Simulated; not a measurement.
Structure data:

```
Bi
1.0
     3.33283    0.00000    0.00000
     1.29789    4.26426    0.00000
     1.19187    0.05844    4.43379
Bi
2
Direct
  0.85100 0.25180 0.25180
  0.14900 0.74820 0.74820
```

### Give a crystallographic description of this input.

The element is bismuth. It takes space group P-1 (No. 2) on a primitive triclinic lattice. The cell holds two atoms. Each Bi has six Bi at 3.13 to 3.33 Å. The bonds build a three-dimensional framework.

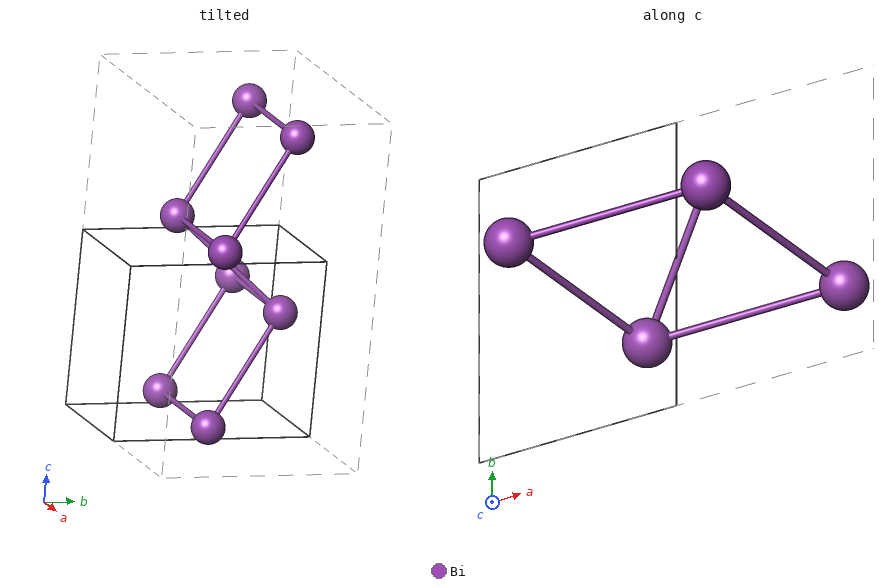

The image is a ball-and-stick drawing of a crystal, viewed slightly off an axis and along the c axis. Solid lines give the conventional unit cell, repeated here 2×1×2 times.

The model was built from a measured structure from the Crystallography Open Database. The cell was then strained or its atoms displaced on purpose. It was run through an electronic-structure code as a DFT input.

The run behind this (2 atoms in its input) needed 2 min of wall time on one thread of Intel Xeon Platinum 8488C (Sapphire Rapids), with a peak memory of 1.4 GiB. The host was shared, so the time is rough. The program was a development build.
